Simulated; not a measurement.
## AlMo$_{11}$Te$_{24}$: one change and its effect

System: AlMo$_{11}$Te$_{24}$ (defect cell, 36 atoms in the cell).
Method of the first run: DFT PBE, scalar-relativistic, plane waves, PAW, spin-polarised.

The structure derives from an entry of the Crystallography Open Database. Text and figures count atoms from 1; the logs count them from 0 in places.

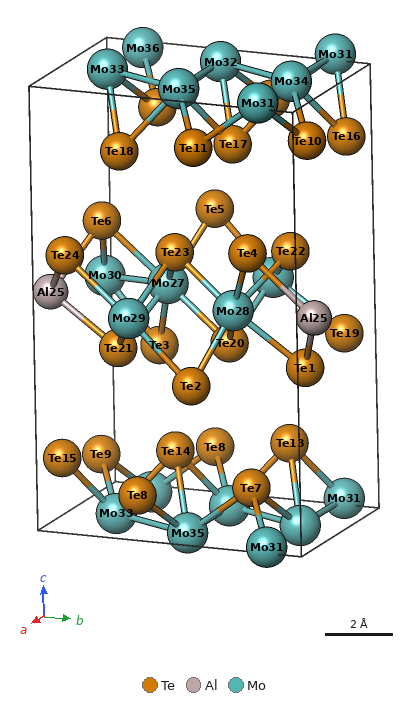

Figure 1. The structure (ball-and-stick view of the cell of the calculation, seen slightly off an axis; atoms are numbered from 1 in the order of the input). An atom can appear more than once, as a periodic image.

### Input file, the first run
```yaml
crystal:
  lattice:
    - [-6.33, 3.469, 0.0]
    - [-6.33, -6.938, 0.0]
    - [-0.946795, 0.0, 13.827624]
  atoms:
    - { symbol: Te, position: [0.5301750361, 0.8880436385, 0.3671577764], spin: 0.2 }
    - { symbol: Te, position: [0.8921250333, 0.5618222468, 0.3463542952] }
    - { symbol: Te, position: [0.2068693875, 0.23964756, 0.3445986993] }
    - { symbol: Te, position: [0.7945078564, 0.7567067443, 0.6459371316], spin: 0.2 }
    - { symbol: Te, position: [0.1100881247, 0.4313903688, 0.6522626424] }
    - { symbol: Te, position: [0.4429493744, 0.1008304847, 0.6426050185], spin: 0.2 }
    - { symbol: Te, position: [0.6917682984, 0.723129634, 0.1052040616] }
    - { symbol: Te, position: [0.0250297705, 0.3890821401, 0.1047482994] }
    - { symbol: Te, position: [0.3584556513, 0.055096498, 0.1050204442] }
    - { symbol: Te, position: [0.6468021965, 0.9474352896, 0.8950087006] }
    - { symbol: Te, position: [0.9806160999, 0.6141515281, 0.8959972753] }
    - { symbol: Te, position: [0.3132848136, 0.281576344, 0.8943844545] }
    - { symbol: Te, position: [0.1929081353, 0.7221734124, 0.1506900477] }
    - { symbol: Te, position: [0.526876068, 0.3876470603, 0.1510470772] }
    - { symbol: Te, position: [0.859770514, 0.0561673849, 0.1512200012] }
    - { symbol: Te, position: [0.1464906454, 0.9475932414, 0.8494120845] }
    - { symbol: Te, position: [0.4780163405, 0.6139228088, 0.8483654955] }
    - { symbol: Te, position: [0.8103947086, 0.2819781257, 0.849562853] }
    - { symbol: Te, position: [0.0423483414, 0.8941306438, 0.3918535244], spin: 0.2 }
    - { symbol: Te, position: [0.3854771131, 0.5593269771, 0.387213991] }
    - { symbol: Te, position: [0.7022246144, 0.2301907566, 0.3919781253], spin: 0.2 }
    - { symbol: Te, position: [0.3031361432, 0.7732698489, 0.5980037916] }
    - { symbol: Te, position: [0.6151893638, 0.4263657918, 0.6092089429] }
    - { symbol: Te, position: [0.9493049575, 0.1082819695, 0.6203066805] }
    - { symbol: Al, position: [0.7161208284, 0.9818283497, 0.5054624234], spin: 0.2 }
    - { symbol: Mo, position: [0.0512123944, 0.6309002402, 0.5031541277] }
    - { symbol: Mo, position: [0.3488250815, 0.3194490313, 0.5037757263] }
    - { symbol: Mo, position: [0.6579102118, 0.6572706549, 0.4963440012] }
    - { symbol: Mo, position: [0.9551166226, 0.3480860897, 0.4930386079] }
    - { symbol: Mo, position: [0.2477547862, 0.0500300374, 0.4944403261] }
    - { symbol: Mo, position: [0.9669251783, 0.8587873126, 0.0097334149] }
    - { symbol: Mo, position: [0.3019217735, 0.5218471172, 0.009813134] }
    - { symbol: Mo, position: [0.6339001985, 0.1902626202, 0.0095656421] }
    - { symbol: Mo, position: [0.3729671898, 0.8106350191, 0.9904525437] }
    - { symbol: Mo, position: [0.7041970924, 0.4807531436, 0.9907450677] }
    - { symbol: Mo, position: [0.036304255, 0.1476474155, 0.9900988142] }
magnetization:
  spin_polarized: true
basis:
  ecutwfc: 420
  fft_grid_basis: typed
kpoints:
  mp_grid: { grid: [2, 1, 1] }
hamiltonian:
  xc: pbe
  pseudopotentials: { kind: paw }
scf:
  occupations: { method: gaussian, width: 0.05 }
output:
  forces: true
  stress: false
  eigenvalues: true
  bader: true
  write_density: true
  volumetric_format: npy
  populations: true
```

Launched with:
```bash
dft run input.yaml --threads 8 --pin off --max-ram 16384MiB --backend cpu --events-out ev --progress --plain --runs-dir out
```

Hardware: 8 threads of Arm Neoverse V2, 24 GiB of memory available, shared host.

### Output, shortened to warnings, some set-up lines, iterations and results (the first run)
```
WARN: the starting moments were not kept: the SCF closed with an absolute magnetisation of 2.4e-4 μB, where they sum to 1.2 μB in size (6 sites). That is at most 0.1 of that sum. Measured as dr2_m measures the in/out step, that magnetisation stands 4.4e-9 eV from none, at or under the dr2_threshold of 1.0e-7 eV: it is no larger than a step whose dr2_m would equal this threshold. The system may …
Basis set: ecut = 420 eV, 17775 PW (Γ), exchange–correlation on 100×128×192 points (8 copies of the dense FFT grid, shifted against one another)
Symmetry: 1 space group operations
k-points: 2
Initial density: superposition of atomic densities (chi_scale 0.1, normalization cell, long waves kept (reshape's long-wave potential 0.12 eV rms))
[...]
SCF iter   1: F=—  HF=-222587.391657 eV  |F-HF|=—  |Δ(HF+E_count)|=         —  Δρ=2.34e-2 (↑2.33e-2 ↓2.34e-2)  dr2=2.62e1  dr2_m=1.71e-2  M=0.063 μB ∫|m|=0.176 μB  β_m=0.30  …
SCF iter   2: F=—  HF=-222583.749410 eV  |F-HF|=—  |Δ(HF+E_count)|=    3.64e0  Δρ=1.42e-2 (↑1.41e-2 ↓1.42e-2)  dr2=1.15e1  dr2_m=9.04e-3  M=0.031 μB ∫|m|=0.143 μB  β_m=0.48  …
SCF iter   3: F=—  HF=-222581.495838 eV  |F-HF|=—  |Δ(HF+E_count)|=    2.25e0  Δρ=6.57e-3 (↑6.51e-3 ↓6.57e-3)  dr2=1.87e0  dr2_m=1.41e-3  M=0.009 μB ∫|m|=0.068 μB  β_m=0.57  …
SCF iter   4: F=—  HF=-222581.183198 eV  |F-HF|=—  |Δ(HF+E_count)|=   3.13e-1  Δρ=2.70e-3 (↑2.70e-3 ↓2.68e-3)  dr2=7.73e-1  dr2_m=2.74e-5  M=0.007 μB ∫|m|=0.022 μB  β_m=0.54  …
SCF iter   5: F=—  HF=-222581.157348 eV  |F-HF|=—  |Δ(HF+E_count)|=   2.59e-2  Δρ=1.64e-3 (↑1.63e-3 ↓1.64e-3)  dr2=2.52e-1  dr2_m=1.39e-5  M=0.001 μB ∫|m|=0.014 μB  β_m=0.58  …
[... 12 lines ...]
SCF iter  18: F=—  HF=-222581.152159 eV  |F-HF|=—  |Δ(HF+E_count)|=   1.74e-8  Δρ=7.95e-7 (↑7.95e-7 ↓7.26e-7)  dr2=3.93e-8  dr2_m=1.56e-9  M=0.000 μB ∫|m|=0.000 μB  β_m=0.64  …
SCF iter  19: F=—  HF=-222581.152159 eV  |F-HF|=—  |Δ(HF+E_count)|=   5.36e-9  Δρ=7.94e-7 (↑5.42e-7 ↓7.94e-7)  dr2=3.81e-8  dr2_m=1.04e-9  M=0.000 μB ∫|m|=0.000 μB  β_m=0.63  …
SCF iter  20: F=—  HF=-222581.152159 eV  |F-HF|=—  |Δ(HF+E_count)|=  2.91e-10  Δρ=5.32e-7 (↑5.32e-7 ↓3.40e-7)  dr2=1.48e-8  dr2_m=6.76e-10  M=0.000 μB ∫|m|=0.000 μB  β_m=0.62 …
SCF iter  21: F=-222581.152159 eV  HF=-222581.152159 eV  |F-HF|=2.48e-8  |Δ(HF+E_count)|=   2.62e-9  Δρ=5.62e-7 (↑4.72e-7 ↓5.62e-7)  dr2=2.75e-8  dr2_m=4.42e-10  M=0.000 μB …
SCF 1 converged in 21 iterations: F = -222581.152159 eV  dr2 = 2.75e-8
WARN: the starting moments were not kept: the SCF closed with an absolute magnetisation of 2.4e-4 μB, where they sum to 1.2 μB in size (6 sites). That is at most 0.1 of that sum. Measured as dr2_m measures the in/out step, that magnetisation stands 4.4e-9 eV from none, at or under the dr2_threshold …
SCF converged after 21 iterations
Magnetization: 0.0001 μB (270.5001 up, 270.4999 down)
Absolute magnetization: 0.0003 μB (∫|ρ↑−ρ↓|, with the PAW one-centre terms)
Spin contamination: 0.0000 ħ² per cell (⟨S²⟩ above its minimum at these occupations)
[...]
```

For the second run the input was changed thus:
```diff
+total_charge: -1
```

Predict how the results change.

The total energies belong to different systems, so their difference says nothing on which is more stable or more accurate. The net moment of the cell goes from 0.00 to 0.16 μB. The largest force goes from 0.036 to 0.380 eV/Å. A charged cell is computed with a uniform neutralising background, so its energy and pressure depend on the cell and aren't those of a real crystal. The SCF takes 27 iterations against 21.

### Output, shortened to warnings, some set-up lines, iterations and results (the second run)
```
Basis set: ecut = 420 eV, 17775 PW (Γ), exchange–correlation on 100×128×192 points (8 copies of the dense FFT grid, shifted against one another)
Symmetry: 1 space group operations
k-points: 2
Initial density: superposition of atomic densities (chi_scale 0.1, normalization cell, long waves kept (reshape's long-wave potential 0.12 eV rms))
[...]
SCF iter   1: F=—  HF=-222575.564148 eV  |F-HF|=—  |Δ(HF+E_count)|=         —  Δρ=2.48e-2 (↑2.45e-2 ↓2.48e-2)  dr2=3.08e1  dr2_m=1.59e-2  M=0.282 μB ∫|m|=0.323 μB  β_m=0.30  …
SCF iter   2: F=—  HF=-222571.957938 eV  |F-HF|=—  |Δ(HF+E_count)|=    3.61e0  Δρ=1.57e-2 (↑1.54e-2 ↓1.57e-2)  dr2=1.48e1  dr2_m=9.05e-3  M=0.261 μB ∫|m|=0.297 μB  β_m=0.50  …
SCF iter   3: F=—  HF=-222569.692142 eV  |F-HF|=—  |Δ(HF+E_count)|=    2.27e0  Δρ=6.48e-3 (↑6.33e-3 ↓6.48e-3)  dr2=5.43e0  dr2_m=1.70e-3  M=0.267 μB ∫|m|=0.292 μB  β_m=0.75  …
SCF iter   4: F=—  HF=-222568.996874 eV  |F-HF|=—  |Δ(HF+E_count)|=   6.95e-1  Δρ=4.97e-3 (↑4.97e-3 ↓4.42e-3)  dr2=2.94e0  dr2_m=1.25e-3  M=0.276 μB ∫|m|=0.334 μB  β_m=0.62  …
SCF iter   5: F=—  HF=-222568.821590 eV  |F-HF|=—  |Δ(HF+E_count)|=   1.75e-1  Δρ=1.76e-3 (↑1.76e-3 ↓1.76e-3)  dr2=4.86e-1  dr2_m=3.13e-4  M=0.278 μB ∫|m|=0.341 μB  β_m=0.70  …
[... 18 lines ...]
SCF iter  24: F=—  HF=-222568.790555 eV  |F-HF|=—  |Δ(HF+E_count)|=   9.60e-9  Δρ=1.95e-6 (↑1.95e-6 ↓1.54e-6)  dr2=2.59e-7  dr2_m=5.21e-9  M=0.160 μB ∫|m|=0.680 μB  β_m=0.60  …
SCF iter  25: F=—  HF=-222568.790555 eV  |F-HF|=—  |Δ(HF+E_count)|=   1.92e-9  Δρ=7.14e-7 (↑7.13e-7 ↓7.14e-7)  dr2=3.14e-8  dr2_m=1.82e-9  M=0.160 μB ∫|m|=0.680 μB  β_m=0.57  …
SCF iter  26: F=—  HF=-222568.790555 eV  |F-HF|=—  |Δ(HF+E_count)|=   2.85e-9  Δρ=4.41e-7 (↑3.12e-7 ↓4.41e-7)  dr2=9.71e-9  dr2_m=6.15e-10  M=0.160 μB ∫|m|=0.680 μB  β_m=0.63 …
SCF iter  27: F=-222568.790555 eV  HF=-222568.790555 eV  |F-HF|=4.69e-9  |Δ(HF+E_count)|=  9.02e-10  Δρ=3.99e-7 (↑3.99e-7 ↓1.70e-7)  dr2=5.73e-9  dr2_m=3.16e-10  M=0.160 μB …
SCF 1 converged in 27 iterations: F = -222568.790555 eV  dr2 = 5.73e-9
SCF converged after 27 iterations
Magnetization: 0.1601 μB (271.0800 up, 270.9200 down)
Absolute magnetization: 0.6847 μB (∫|ρ↑−ρ↓|, with the PAW one-centre terms)
Spin contamination: 0.1352 ħ² per cell (⟨S²⟩ above its minimum at these occupations)
Per-site moments (μB) at R_I (Å): [(0.00015934084415144395, 1.1124992220765704), (-0.002363690209602968, 1.0928148646020313), (0.00038088428179252747, 1.0957578334402873), (0.005441957138796391, 1.0914533830358961), (-0.00026034267319384805, 1.109116694710367), (0.002534578826143437, …
Free energy (F): -222568.790555 eV
Harris-Foulkes:  -222568.790555 eV  (|F-HF|=4.69e-9)
Internal energy: -222568.774229 eV  (E = F + TS)
E sigma→0 (E₀):  -222568.782392 eV
Entropy (-TS):   -0.016326 eV (-0.453 meV/atom)
Fermi energy:    12.428703 eV
--- Per-component energies (eV) ---
  E_band       = -6886.652309
  E_kinetic    = 9246.298749
  E_local      = -44392.309673  (includes V_loc(G=0)·N_el)
  E_nonlocal   = -5851.884562
  E_hartree    = 24951.629959
  E_xc         = -5060.706458
  E_vxc        = -5074.284496  (∫ρ·V_xc dr)
  E_paw        = -147586.819526  (= ΣΔE_a)
  E_vpaw       = -10717.727490  (= ΣTr[D̂ρ^β])
  E_aug_tail   = -0.003956  (compensation charges beyond the density's cutoff)
  E_ewald      = -53874.978761
  E_smearing   = -0.016326  (= −TS)
  E_closure    = 0.000000  (closes the sum)
[...]
```

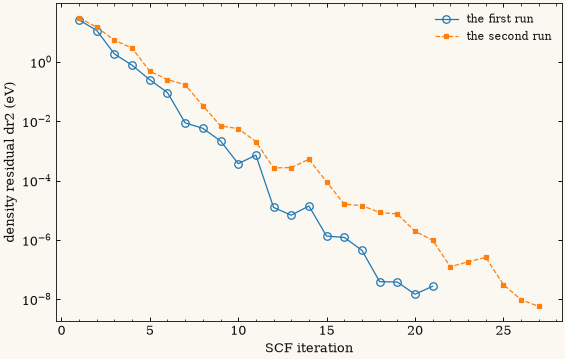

Figure 2. Convergence of the two runs: density residual dr2 against the SCF iteration. The first run takes 21 iterations in all, and the second run takes 27.

### The two runs side by side

| quantity | the first run | the second run |
| --- | --- | --- |
| outcome | converged | converged |
| free energy per atom (eV) | −6182.8098 | −6182.4664 |
| energy per atom, smearing taken to zero (eV) | −6182.8097 | −6182.4662 |
| gap on the mesh (eV) | 0.00 | 0.00 |
| net moment of the cell (μB) | 0.00 | 0.16 |
| absolute moment of the cell (μB) | 0.00 | 0.68 |
| largest force (eV/Å) | 0.036 | 0.380 |
| SCF iterations | 21 | 27 |
| irreducible k-points | 2 | 2 |
| plane waves at Γ | 17775 | 17775 |
| wall time (shared host) | 68 s | 74 s |

For both runs: The k-point mesh may be coarse for a cell of this size, so the results may not be converged. For the first run: Warnings: starting moments were lost or changed. For the second run: The cell is charged and computed with a neutralising background, so its energy and pressure depend on the cell and aren't those of a real crystal.
